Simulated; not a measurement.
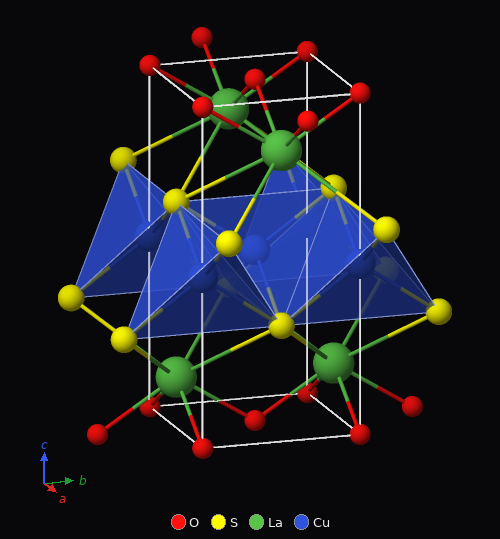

An orthographic polyhedral view of the structure, slightly off an axis. The wireframe shows the conventional unit cell. Some atoms of the next cells are drawn as well. Cell: a = 3.95 Å, b = 3.95 Å, c = 8.42 Å, α = 90.00°, β = 90.00°, γ = 90.00°.

The picture shows a structure as deposited in the Crystallography Open Database, scaled to 96.7 % of the listed volume; the geometry isn't optimised. It was run through an electronic-structure code as a DFT input.

> Describe the arrangement of the atoms.

The structure is one of LaCuSO. Space group P4/nmm (No. 129), lattice primitive tetragonal. The cell has 8 atoms, namely 2 La, 2 Cu, 2 S, 2 O. Taking every contact within bonding distance, one finds La 8, Cu 4, S 8 and O 4. Some metal-metal contacts may not be counted.

The calculation used DFT, PAW plane waves, r2SCAN, with plane-wave cutoff 500 eV, a 7×7×3 mesh of k-points, Gaussian smearing of 0.029 eV, no spin polarisation.

> Predict the gap.

A semiconductor at this level, with a gap of 1.96 eV on the k-mesh.

> What does a Bader analysis give?

La +2.03 e; Cu +0.43 e; S -1.13 e; O -1.33 e.

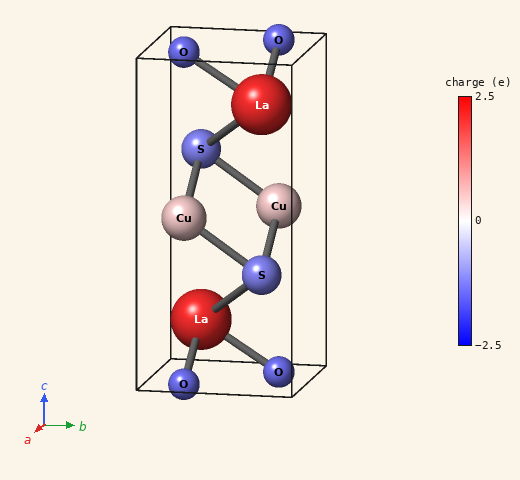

The atoms coloured by those charges. The run's cell of 8 atoms is drawn, so axes and origin can differ from the first picture.

> Is this the optimised geometry for these settings?

No. The largest force is 0.51 eV/Å, on La. The pressure is 3.3 GPa, so the cell would expand.

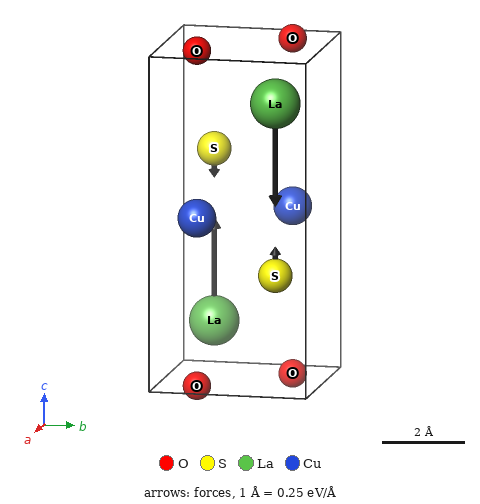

The forces as arrows. The run's cell of 8 atoms is drawn, so axes and origin can differ from the first picture.

The run behind this (8 atoms in its input) needed 85 s of wall time on one thread (processor not recorded). The program was a development build.
